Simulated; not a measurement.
# KNbO3 (Pm-3m): relaxations under a series of pressures

A script is to give relaxations under a series of pressures; the system is KNbO3 (Pm-3m).

All numbers are computed with an electronic-structure code, driven from Python. Level of theory: DFT PBE, plane waves, PAW.

**1. Starting point**

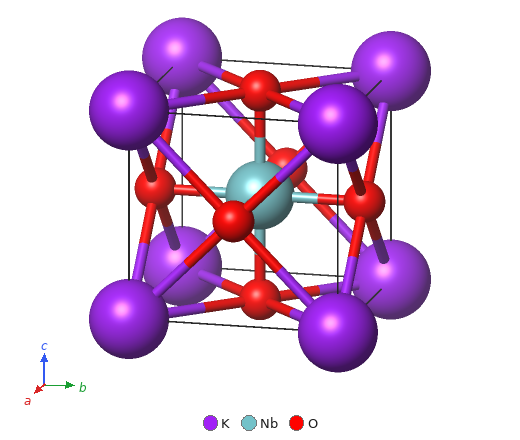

The structure that the script starts from, seen slightly off an axis (potassium purple, niobium teal, oxygen red). Atoms on cell faces are repeated.

No structure file is read: the coordinates are typed or built in the script.

**2. The code**

File run_compress.py:

```python
import warnings

import dft
import numpy as np
import pandas as pd

def edges_and_angles(cell):
    cell = np.asarray(cell)
    a, b, c = np.linalg.norm(cell, axis=1)
    cosines = cell[1] @ cell[2] / (b * c), cell[0] @ cell[2] / (a * c), cell[0] @ cell[1] / (a * b)
    return (a, b, c, *np.degrees(np.arccos(cosines)))


def main() -> None:
    warnings.simplefilter("ignore", dft.DeckWarning)

    xtal = (
        dft.Lattice.of([4.029183, 0.0, 0.0], [0.0, 4.029183, 0.0], [0.0, 0.0, 4.029183])
        .atom("K", [0.0, 0.0, 0.0])
        .atom("Nb", [0.5, 0.5, 0.5])
        .atom("O", [0.0, 0.5, 0.5])
        .atom("O", [0.5, 0.0, 0.5])
        .atom("O", [0.5, 0.5, 0.0])
    )

    job = (
        xtal.calculation()
        .functional("PBE")
        .basis(550)
        .kpoints(4, 4, 4)
        .occupations("fixed")
    )

    rows = []
    for pressure in [0, 10, 20, 30, 40]:
        done = job.relax(cell=True, pressure=pressure).run(threads=1, pin="off")
        cell = done.lattice.cell_ang
        n_atoms = len(done.lattice.sites)
        volume = abs(np.linalg.det(cell)) / n_atoms
        enthalpy = done.report["free_energy_ev"] / n_atoms + pressure * volume / 160.21766
        rows.append((pressure, volume, enthalpy, *edges_and_angles(cell)))
        print(f"{pressure} GPa done: {volume:.4f} A^3/atom")

    table = pd.DataFrame(rows, columns=["P_GPa", "V_A3_atom", "H_eV_atom", "a", "b", "c", "alpha", "beta", "gamma"])
    print(table.round(4).to_string(index=False))
    p, v = np.array([row[0] for row in rows], float), np.array([row[1] for row in rows])
    print("mean bulk modulus between rows (GPa):", np.round(-np.diff(p) / np.diff(np.log(v)), 1))


if __name__ == "__main__":
    main()
```

**3. The input behind the calls**

The package turns the script's settings into the engine's input (first run):

```yaml
crystal:
  lattice:
    - [4.029183, 0.0, 0.0]
    - [0.0, 4.029183, 0.0]
    - [0.0, 0.0, 4.029183]
  atoms:
    - { symbol: K, position: [0.0, 0.0, 0.0] }
    - { symbol: Nb, position: [0.5, 0.5, 0.5] }
    - { symbol: O, position: [0.0, 0.5, 0.5] }
    - { symbol: O, position: [0.5, 0.0, 0.5] }
    - { symbol: O, position: [0.5, 0.5, 0.0] }
basis:
  ecutwfc: 550.0
kpoints:
  mp_grid:
    grid: [4, 4, 4]
hamiltonian:
  xc: pbe
scf:
  occupations:
    method: fixed
relax:
  cell:
    p_target: 0.0
```

**4. Running it**

Launch:

```bash
$ python run_compress.py
```

Output:

```text
0 GPa done: 13.0539 A^3/atom
10 GPa done: 12.4111 A^3/atom
20 GPa done: 11.9045 A^3/atom
30 GPa done: 11.4863 A^3/atom
40 GPa done: 11.1324 A^3/atom
 P_GPa  V_A3_atom  H_eV_atom      a      b      c  alpha  beta  gamma
     0    13.0539 -1559.5027 4.0263 4.0263 4.0263   90.0  90.0   90.0
    10    12.4111 -1558.7088 3.9591 3.9591 3.9591   90.0  90.0   90.0
    20    11.9045 -1557.9506 3.9045 3.9045 3.9045   90.0  90.0   90.0
    30    11.4863 -1557.2210 3.8582 3.8582 3.8582   90.0  90.0   90.0
    40    11.1324 -1556.5154 3.8182 3.8182 3.8182   90.0  90.0   90.0
mean bulk modulus between rows (GPa): [198.  240.  279.6 319.6]
```

It took 33 s on 1 thread of Arm Neoverse V1, shared host; peak memory 0.47 GiB.

**5. What each run gave**

One row for each of the 5 runs:

| run | pressure asked (GPa) | energy from run 1 (meV/atom) | final volume (Å³/atom) | pressure (GPa) | gap on the mesh (eV) | SCF cycles in all | CPU time (s) |
| --- | --- | --- | --- | --- | --- | --- | --- |
| 1 | 0 | 0.00 | 13.05 | 0.05 | 1.51 | 16 | 3.9 |
| 2 | 10 | 19.25 | 12.41 | 10.00 | 1.61 | 27 | 6.3 |
| 3 | 20 | 66.08 | 11.90 | 19.98 | 1.69 | 30 | 6.9 |
| 4 | 30 | 130.91 | 11.49 | 30.00 | 1.76 | 30 | 6.9 |
| 5 | 40 | 207.93 | 11.13 | 39.99 | 1.82 | 28 | 7 |

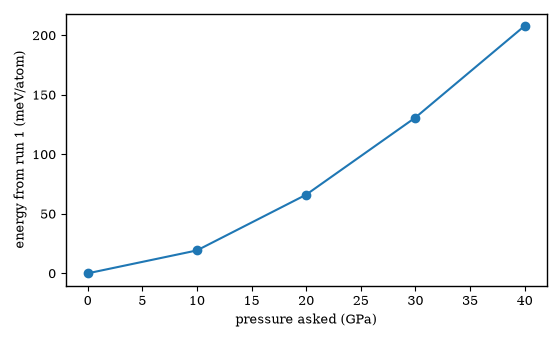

Energy against pressure asked; lines join the points.

**6. The relaxation of run 1, step by step**

The steps of the relaxation:

| step | energy from step 1 (eV/cell) | largest force component (eV/Å) | pressure (GPa) | volume (Å³) |
| --- | --- | --- | --- | --- |
| 1 | 0.0000 | 0.0000 | -0.33 | 65.41 |
| 2 | -0.0001 | 0.0000 | 0.05 | 65.27 |
| 3 | -0.0001 | 0.0000 | 0.05 | 65.27 |

Step 1 is the start. Step 3 repeats the geometry before it on a plane-wave basis chosen anew for that cell, so its energy need not be comparable with the rows above.

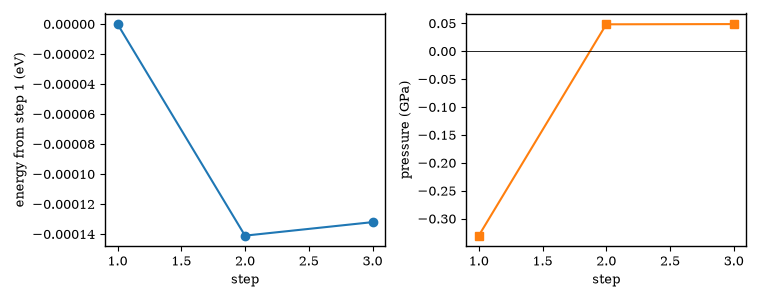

Energy and pressure along the relaxation.

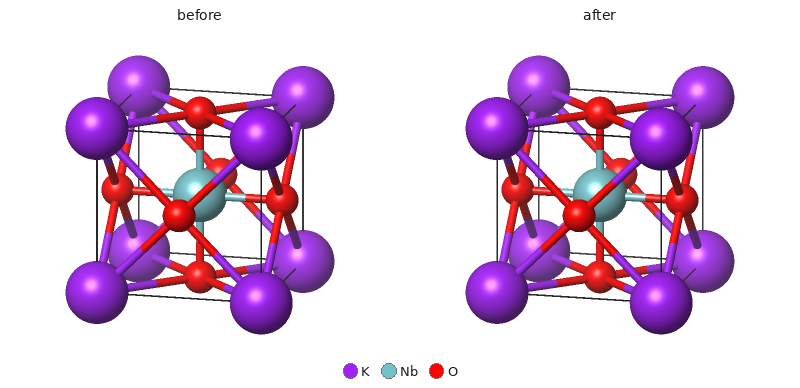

Before and after, at one scale. The change is too small to see at this scale.

«Before» is this run's own start.

|  | before | after | change |
| --- | --- | --- | --- |
| a (Å) | 4.029 | 4.026 | -0.1 % |
| b (Å) | 4.029 | 4.026 | -0.1 % |
| c (Å) | 4.029 | 4.026 | -0.1 % |
| volume (Å³/atom) | 13.08 | 13.05 | -0.2 % |
| shortest distance (Å) | 2.015 | 2.013 | -0.1 % |
| space group (0.01 Å) | Pm-3m | Pm-3m | same |

Forces and stress were held to the start's 48 operations: a distortion of lower symmetry was not tested.

**7. How the relaxation of run 5 went**

The steps of the relaxation:

| step | energy from step 1 (eV/cell) | largest force component (eV/Å) | pressure (GPa) | volume (Å³) |
| --- | --- | --- | --- | --- |
| 1 | 0.0000 | 0.0000 | -0.33 | 65.41 |
| 2 | 0.8856 | 0.0000 | 36.19 | 56.30 |
| 3 | 1.0796 | 0.0000 | 41.00 | 55.50 |
| 4 | 1.0379 | 0.0000 | 39.99 | 55.66 |
| 5 | 1.0395 | 0.0000 | 39.99 | 55.66 |

Step 1 is the start. Step 5 repeats the geometry before it on a plane-wave basis chosen anew for that cell, so its energy need not be comparable with the rows above.

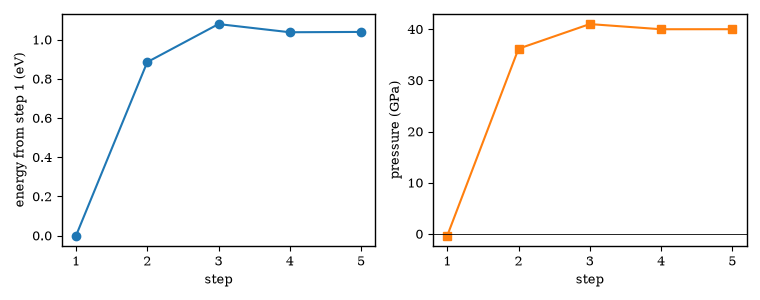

Energy and pressure along the relaxation.

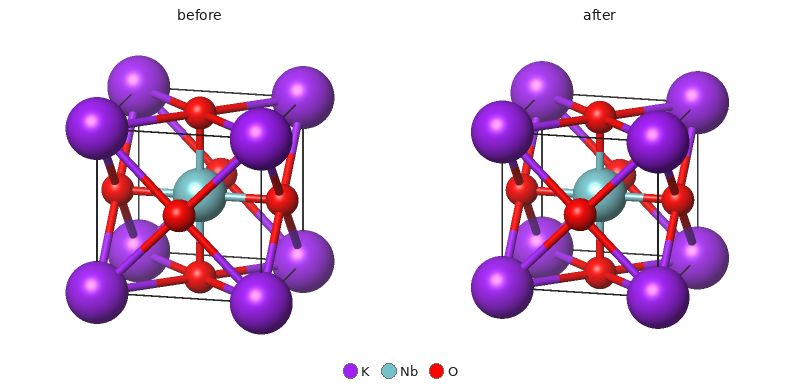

Before and after, at one scale.

«Before» is this run's own start.

|  | before | after | change |
| --- | --- | --- | --- |
| a (Å) | 4.029 | 3.818 | -5.2 % |
| b (Å) | 4.029 | 3.818 | -5.2 % |
| c (Å) | 4.029 | 3.818 | -5.2 % |
| volume (Å³/atom) | 13.08 | 11.13 | -14.9 % |
| shortest distance (Å) | 2.015 | 1.909 | -5.2 % |
| space group (0.01 Å) | Pm-3m | Pm-3m | same |

The run keeps the 48 symmetry operations of the start, so it could not have lowered the symmetry.

Under a set pressure the enthalpy E + pV is minimised, so E itself may rise.

**8. Results**

| quantity | value |
| --- | --- |
| bulk modulus between neighbouring pressures | 198 to 319.6 GPa |
| runs compared | 5 |
| range of energy | 207.93 meV/atom |

The crystal stiffens as it is compressed. The volume falls from 13.05 Å³ an atom at 0 GPa to 11.13 at 40 GPa, by 14.7 %. Between 0 and 10 GPa, -V dP/dV is about 198 GPa, a mean over that step. In run 1, over 1 move the cell shrank by 0.2 % in volume, and the space group stayed Pm-3m. In run 5, the volume shrank by 14.9 % over 3 moves under the 40 GPa asked, and the space group stayed Pm-3m. Caveats:
- Spin is left out of this run.
- At a fixed pressure a relaxation lowers the enthalpy F + PV, while F alone can rise.
- The structure comes from a database of computed cells and needn't be a stable or known phase.
- Symmetry holds the cell in this phase, so another phase that may be stable under pressure is not reached.
